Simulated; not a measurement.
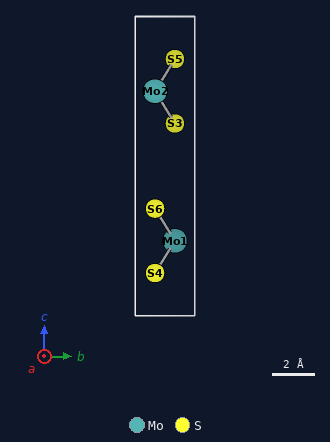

**Figure 1.** The input geometry of run A (ball-and-stick view of the cell of the calculation, along the a axis; atoms are numbered from 1 in the order of the input). Near neighbours in the crystal (not all of them lie inside the picture): Mo has 6 S at 2.43 to 2.48 Å; S has 3 Mo at 2.43 to 2.48 Å.

## MoS₂: one change and its effect

System: MoS₂ (Cmcm, 6 atoms in the cell).
Method of run A: DFT PBE, scalar-relativistic, plane waves, PAW, no spin polarisation.

The structure derives from an entry of the Crystallography Open Database. Text and figures count atoms from 1; the logs count them from 0 in places.

### The input, run A
```yaml
crystal:
  lattice:
    - [3.1855822578, 0.0, 0.0]
    - [-1.5927911289, 2.8829409433, 0.0]
    - [0.0, 0.0, 14.5104515858]
  atoms:
    - { symbol: Mo, position: [0.3333333333, 0.6666666667, 0.25] }
    - { symbol: Mo, position: [0.6666666667, 0.3333333333, 0.75] }
    - { symbol: S, position: [0.3333333333, 0.6666666667, 0.6423151295] }
    - { symbol: S, position: [0.6666666667, 0.3333333333, 0.1423151295] }
    - { symbol: S, position: [0.3333333333, 0.6666666667, 0.8576848705] }
    - { symbol: S, position: [0.6666666667, 0.3333333333, 0.3576848705] }
basis:
  ecutwfc: 420
kpoints:
  mp_grid: { grid: [12, 12, 2] }
hamiltonian:
  xc: pbe
scf:
  occupations: { method: gaussian, width: 0.05 }
output:
  forces: true
  stress: true
  eigenvalues: true
```

Launched with:
```bash
dft run input.yaml --threads 1 --pin off --max-ram 2560MiB --backend cpu --events-out ev --progress --plain --runs-dir out
```

Hardware: 1 thread of Intel Xeon @ 2.50GHz (Skylake/Cascade Lake), 189 GiB of memory available, shared host.

### Output, shortened to warnings, some set-up lines, iterations and results (run A)
```
Basis set: ecut = 420 eV, 2641 PW (Γ), exchange–correlation on 48×48×200 points (8 copies of the dense FFT grid, shifted against one another)
Symmetry: 8 space group operations
k-points: 86 of 288
Initial density: superposition of atomic densities (neutral atoms: chi_scale 0, normalization atom), corrected by the library's trained network
[...]
SCF iter   1: F=—  HF=-13525.473229 eV  |F-HF|=—  |Δ(HF+E_count)|=         —  Δρ=4.79e-3  dr2=1.06e-2  ethr=1.77e-3  ⟨swp⟩=7.7  Hψ=13438  notcnv=0
SCF iter   2: F=—  HF=-13525.481469 eV  |F-HF|=—  |Δ(HF+E_count)|=   8.24e-3  Δρ=2.70e-3  dr2=2.81e-3  ethr=2.03e-5  ⟨swp⟩=2.2  Hψ=5445  notcnv=0  defer=5
SCF iter   3: F=—  HF=-13525.486270 eV  |F-HF|=—  |Δ(HF+E_count)|=   4.80e-3  Δρ=9.92e-4  dr2=2.23e-3  ethr=5.40e-6  ⟨swp⟩=2.9  Hψ=4795  notcnv=0  defer=5
SCF iter   4: F=—  HF=-13525.486291 eV  |F-HF|=—  |Δ(HF+E_count)|=   2.11e-5  Δρ=1.33e-4  dr2=2.67e-5  ethr=4.29e-6  ⟨swp⟩=2.0  Hψ=3539  notcnv=0  defer=5
SCF iter   5: F=—  HF=-13525.486321 eV  |F-HF|=—  |Δ(HF+E_count)|=   2.98e-5  Δρ=4.03e-5  dr2=7.47e-6  ethr=5.13e-8  ⟨swp⟩=2.0  Hψ=4085  notcnv=0  defer=5
SCF iter   6: F=—  HF=-13525.486322 eV  |F-HF|=—  |Δ(HF+E_count)|=   5.16e-7  Δρ=1.30e-5  dr2=7.90e-7  ethr=1.44e-8  ⟨swp⟩=2.0  Hψ=3492  notcnv=0  defer=5
SCF iter   7: F=-13525.486322 eV  HF=-13525.486322 eV  |F-HF|=4.89e-8  |Δ(HF+E_count)|=   3.13e-7  Δρ=4.16e-6  dr2=3.08e-8  ethr=1.92e-10  ⟨swp⟩=7.7  Hψ=13308  notcnv=0
SCF 1 converged in 7 iterations: F = -13525.486322 eV  dr2 = 3.08e-8
SCF converged after 7 iterations
Free energy (F): -13525.486322 eV
Harris-Foulkes:  -13525.486322 eV  (|F-HF|=4.89e-8)
Internal energy: -13525.486322 eV  (E = F + TS)
E sigma→0 (E₀):  -13525.486322 eV
Fermi energy:    7.973015 eV
--- Per-component energies (eV) ---
  E_band       = -471.996663
  E_kinetic    = 1302.955179
  E_local      = -5508.471879  (includes V_loc(G=0)·N_el)
  E_nonlocal   = 397.851630
  E_hartree    = 2223.467459
  E_xc         = -753.476610
  E_vxc        = -805.190598  (∫ρ·V_xc dr)
  E_paw        = -8802.557386  (= ΣΔE_a)
  E_vpaw       = -306.073242  (= ΣTr[D̂ρ^β])
  E_aug_tail   = 0.000093  (compensation charges beyond the density's cutoff)
  E_ewald      = -2385.254808
  E_smearing   = -0.000000  (= −TS)
  E_closure    = -0.000000  (closes the sum)
  Σ components = -13525.486322   (vs F -13525.486322, Δ=0.00e0)
--- Forces (eV/Å), atoms counted from 1 ---
  atom   1  Mo     0.00000000     0.16853134     0.00000000
  atom   2  Mo     0.00000000    -0.16853134     0.00000000
  atom   3  S      0.00000000     0.08435123     0.40351753
  atom   4  S      0.00000000    -0.08435123     0.40351753
  atom   5  S      0.00000000     0.08435123    -0.40351753
  atom   6  S      0.00000000    -0.08435123    -0.40351753
  max |Σ_I F_I| component: 1.11e-16 eV/Å
--- Stress (GPa, compression-positive) ---
       -2.664884       0.000000       0.000000
        0.000000      -8.154502       0.000000
        0.000000       0.000000      -3.017289
  P = ⅓ Tr σ = -4.6122 GPa (-46.122 kbar)
```

Run B used a changed input.

### The two runs side by side

| quantity | run A | run B |
| --- | --- | --- |
| outcome | converged | converged |
| free energy per atom (eV) | −2254.2477 | −2254.2391 |
| gap on the mesh (eV) | 1.09 | 1.04 |
| pressure (GPa) | −4.61 | −5.25 |
| volume per atom (Å³) | 22.21 | 22.37 |
| largest force (eV/Å) | 0.412 | 0.472 |
| SCF iterations | 7 | 7 |
| irreducible k-points | 86 | 86 |
| plane waves at Γ | 2641 | 2653 |
| wall time (shared host) | 38 s | 39 s |

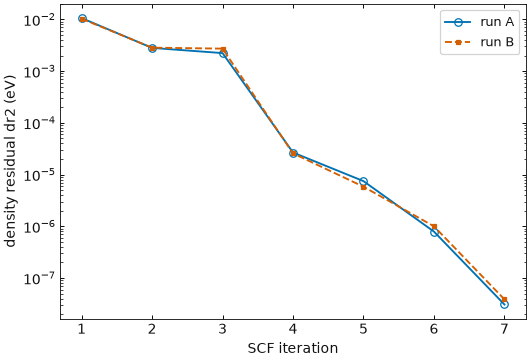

**Figure 2.** Convergence of the two runs: density residual dr2 against the SCF iteration. Run A takes 7 iterations in all, and run B takes 7.

Which change of the input explains these differences?

The change (lines with − go, lines with + come):
```diff
-    - [-1.5927911289, 2.8829409433, 0.0]
+    - [-1.5927911289, 2.9036319071, 0.0]
```

With the same functional and potentials, run B lies 8.7 meV per atom higher. The gap on the mesh goes from 1.09 to 1.04 eV. The pressure goes from −4.61 to −5.25 GPa. The largest force goes from 0.412 to 0.472 eV/Å. The volume per atom goes from 22.21 to 22.37 Å³. The number of SCF iterations is the same. The plane waves at Γ go from 2641 to 2653.

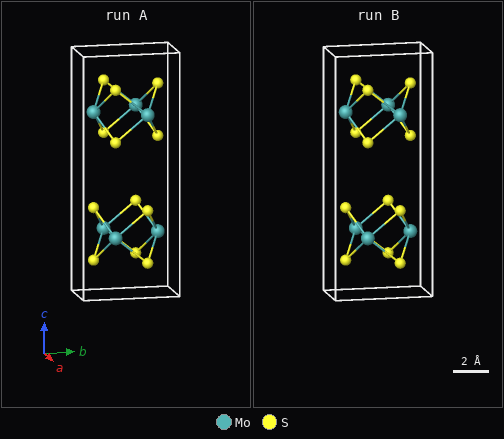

**Figure 3.** The two input geometries at one scale (ball-and-stick view of the cell 2 times as large as that of the calculation, set on its symmetry axes, seen slightly off an axis). No atom moves by more than 0.005 Å relative to the cell. The volume changes by +0.7 %, with a stays at 3.186 Å, b 5.766 → 5.807 Å (+0.7 %), c stays at 14.510 Å. Among the contacts that change: Mo–S 2.477 → 2.488 Å.

### Output, shortened to warnings, some set-up lines, iterations and results (run B)
```
Basis set: ecut = 420 eV, 2653 PW (Γ), exchange–correlation on 48×48×200 points (8 copies of the dense FFT grid, shifted against one another)
Symmetry: 8 space group operations
k-points: 86 of 288
Initial density: superposition of atomic densities (neutral atoms: chi_scale 0, normalization atom), corrected by the library's trained network
[...]
SCF iter   1: F=—  HF=-13525.421163 eV  |F-HF|=—  |Δ(HF+E_count)|=         —  Δρ=4.79e-3  dr2=1.03e-2  ethr=1.77e-3  ⟨swp⟩=7.6  Hψ=13272  notcnv=0
SCF iter   2: F=—  HF=-13525.429535 eV  |F-HF|=—  |Δ(HF+E_count)|=   8.37e-3  Δρ=2.69e-3  dr2=2.84e-3  ethr=1.97e-5  ⟨swp⟩=2.2  Hψ=5445  notcnv=0  defer=6
SCF iter   3: F=—  HF=-13525.434453 eV  |F-HF|=—  |Δ(HF+E_count)|=   4.92e-3  Δρ=1.01e-3  dr2=2.72e-3  ethr=5.45e-6  ⟨swp⟩=2.7  Hψ=4701  notcnv=0  defer=6
SCF iter   4: F=—  HF=-13525.434277 eV  |F-HF|=—  |Δ(HF+E_count)|=   1.76e-4  Δρ=1.44e-4  dr2=2.57e-5  ethr=5.23e-6  ⟨swp⟩=2.0  Hψ=3537  notcnv=0  defer=6
SCF iter   5: F=—  HF=-13525.434307 eV  |F-HF|=—  |Δ(HF+E_count)|=   2.98e-5  Δρ=3.70e-5  dr2=5.83e-6  ethr=4.93e-8  ⟨swp⟩=2.0  Hψ=4115  notcnv=0  defer=6
SCF iter   6: F=—  HF=-13525.434308 eV  |F-HF|=—  |Δ(HF+E_count)|=   6.01e-7  Δρ=1.41e-5  dr2=9.99e-7  ethr=1.12e-8  ⟨swp⟩=2.1  Hψ=3489  notcnv=0  defer=6
SCF iter   7: F=-13525.434308 eV  HF=-13525.434308 eV  |F-HF|=4.93e-8  |Δ(HF+E_count)|=   2.35e-7  Δρ=4.20e-6  dr2=3.87e-8  ethr=1.92e-10  ⟨swp⟩=7.8  Hψ=13402  notcnv=0
SCF 1 converged in 7 iterations: F = -13525.434308 eV  dr2 = 3.87e-8
SCF converged after 7 iterations
Free energy (F): -13525.434308 eV
Harris-Foulkes:  -13525.434308 eV  (|F-HF|=4.93e-8)
Internal energy: -13525.434308 eV  (E = F + TS)
E sigma→0 (E₀):  -13525.434308 eV
Fermi energy:    7.872111 eV
--- Per-component energies (eV) ---
  E_band       = -476.206299
  E_kinetic    = 1301.932358
  E_local      = -5498.490818  (includes V_loc(G=0)·N_el)
  E_nonlocal   = 397.829975
  E_hartree    = 2216.590897
  E_xc         = -753.068074
  E_vxc        = -804.639261  (∫ρ·V_xc dr)
  E_paw        = -8802.506481  (= ΣΔE_a)
  E_vpaw       = -306.012771  (= ΣTr[D̂ρ^β])
  E_aug_tail   = 0.000094  (compensation charges beyond the density's cutoff)
  E_ewald      = -2387.722260
  E_smearing   = -0.000000  (= −TS)
  E_closure    = -0.000000  (closes the sum)
  Σ components = -13525.434308   (vs F -13525.434308, Δ=0.00e0)
--- Forces (eV/Å), atoms counted from 1 ---
  atom   1  Mo     0.00000000     0.17851969     0.00000000
  atom   2  Mo     0.00000000    -0.17851969     0.00000000
  atom   3  S      0.00000000     0.08935767     0.46319619
  atom   4  S     -0.00000000    -0.08935767     0.46319619
  atom   5  S      0.00000000     0.08935767    -0.46319619
  atom   6  S     -0.00000000    -0.08935767    -0.46319619
  max |Σ_I F_I| component: 1.11e-16 eV/Å
--- Stress (GPa, compression-positive) ---
       -3.046816       0.000000       0.000000
        0.000000      -9.262607       0.000000
        0.000000       0.000000      -3.444854
  P = ⅓ Tr σ = -5.2514 GPa (-52.514 kbar)
```
